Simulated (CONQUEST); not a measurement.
# A series of single points on YB$_{2}$

System: YB$_{2}$ (P6/mmm, 6 atoms in the cell).
Method: Kohn-Sham DFT of a periodic cell, PBE, PseudoDojo NC PBE, no spin polarisation (CONQUEST 1.3).

The 7 runs differ only in the geometry, by an even scaling of the cell at fixed fractional positions. The structure derives from an entry of the Crystallography Open Database.

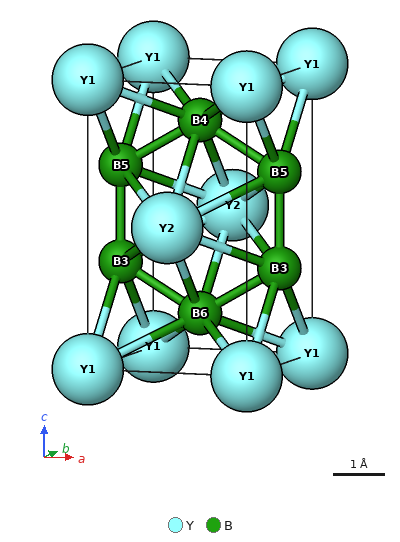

Figure 1. The structure of run 4 (ball-and-stick view of the cell of the calculation, seen slightly off an axis; atoms are numbered from 1 in the order of the input).

**Input of run 4**
```
IO.Title YB2
IO.Coordinates coords.dat
IO.FractionalAtomicCoords T
IO.Iprint 2
IO.Iprint_init 1
General.NumberOfSpecies 2
General.PseudopotentialType hamann
AtomMove.TypeOfRun static
AtomMove.FullStress T
Grid.PointsAlongX 32
Grid.PointsAlongY 36
Grid.PointsAlongZ 60
DM.SolutionMethod diagon
Diag.MPMesh T
Diag.GammaCentred T
Diag.MPMeshX 8
Diag.MPMeshY 7
Diag.MPMeshZ 5
Diag.kT 0.00183747
minE.SCTolerance 1e-6
SC.MaxIters 100
IO.AtomChargeOutput T
%block ChemicalSpeciesLabel
1 88.910 Y
2 10.810 B
%endblock
```

Command:
```bash
OMP_NUM_THREADS=1 Conquest
```

Run 2 has the same physical settings and fractional positions; its lattice vectors (Å) are:
```
   3.259543    0.000000    0.000000
   0.000000    3.794514    0.000000
   0.000000    0.000000    5.645694
```

**Results, with one run withheld**

| run | volume per atom (Å³) | free energy per atom, from the lowest run given (meV) | pressure (GPa) |
| --- | --- | --- | --- |
| 1 | 11.396 | 25.00 | 11.58 |
| 2 | 11.638 | ? | ? |
| 3 | 11.880 | 2.66 | 3.51 |
| 4 | 12.123 | 0.00 | 0.08 |
| 5 | 12.365 | 2.49 | −3.24 |
| 6 | 12.608 | 9.50 | −5.99 |
| 7 | 12.850 | 20.68 | −8.71 |

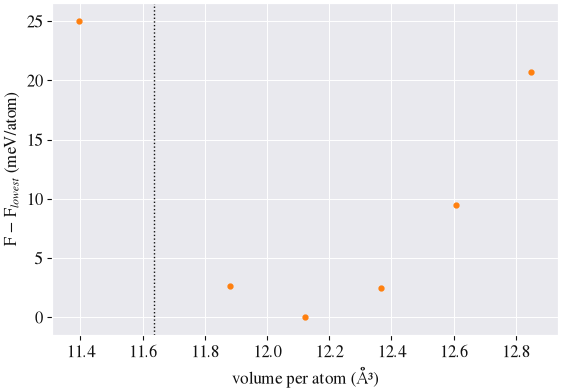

Figure 2. Free energy per atom of the runs given; the dotted line marks run 2.

Fit the runs given and predict run 2.

A cubic polynomial in V^(−2/3) (the Birch–Murnaghan form), fitted to the 6 runs given, misses them by at most 0.03 meV per atom. With x = V^(−2/3) − 0.18882 Å⁻², it reads F = 0.2118 − 532.01 x + 3.9512e+05 x² − 2.5372e+05 x³ (meV per atom). At run 2 it gives 10.78 meV per atom, and the run itself gives 10.77. The slope of the fit gives a pressure −dF/dV of 7.34 GPa there, and the run prints 7.26 GPa. The two needn't agree exactly: the fit is approximate, and the printed stress carries an error of its own. The fit has its minimum at 12.123 Å³ per atom, where V d²F/dV² gives 166 GPa. Cell shape and fractional positions are held, so this is the stiffness under even scaling; the relaxed bulk modulus wasn't computed.

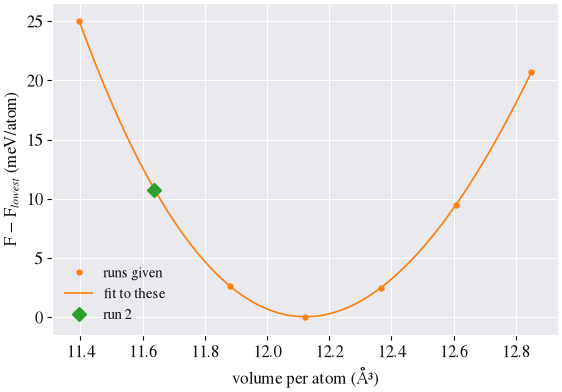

Figure 3. The fit and the withheld run.

**Some lines of the output (run 2)**
```
[...]
          DFT Total Energy                 :       -93.434960126969912 Ha
          Free Energy (E-TS)               :       -93.449914078192080 Ha
          DFT Total Energy                 :       -93.448688422924619 Ha
          Free Energy (E-TS)               :       -93.449771050378274 Ha
          DFT Total Energy                 :       -93.448920510062351 Ha
          Free Energy (E-TS)               :       -93.449684699176430 Ha
          DFT Total Energy                 :       -93.449082240143511 Ha
          Free Energy (E-TS)               :       -93.449682653159982 Ha
          DFT Total Energy                 :       -93.449084679529960 Ha
          Free Energy (E-TS)               :       -93.449682110234122 Ha
          DFT Total Energy                 :       -93.449084194579413 Ha
      | Free Energy as E-TS      =       -93.449682110234122 Ha
      |* DFT total energy        =       -93.449084194579413 Ha
    force: Average pressure:      7.26059423 GPa
```

Notes: With a small basis of atomic orbitals these values can differ much from converged plane-wave results.

Timing: 7 timed runs behind this (PBE equation of state) took 2.5 to 2.8 min of wall time each (median 2.7 min), on one thread of Intel Xeon Platinum 8488C (Sapphire Rapids). The hosts were shared with other jobs, which can slow a run.
